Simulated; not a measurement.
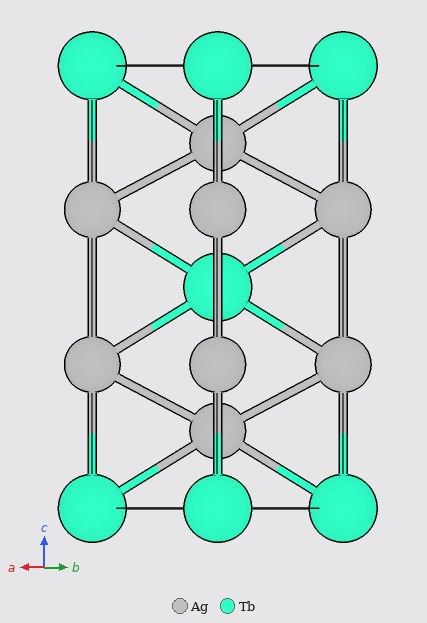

The crystal in a ball-and-stick representation, seen along [110]. The frame is the conventional unit cell; atoms at its boundary are shown with their periodic copies.

Edges and angles: a = 3.709 Å, b = 3.709 Å, c = 9.251 Å, α = 90.00°, β = 90.00°, γ = 90.00°.

The composition is TbAg2.

### To which lattice type does it belong?

Body-centred tetragonal.

### How is Tb coordinated?

Each Tb has ten Ag at about 3.0 to 3.1 Å.

### What is the topology of the bonding, in broad terms?

The bonds build a three-dimensional framework.

Its origin is a structure as deposited in the Crystallography Open Database. Earlier steps of the study may have refined or changed the cell and positions. It went into a calculation with the program.

At this level of theory the cell isn't at rest (stretched, at -5 GPa), so its distances can differ from those at equilibrium, the more so the softer the solid.

Timing: the run behind this (3 atoms in its input) took 51 s on 2 threads (processor not recorded). The program was a development build.
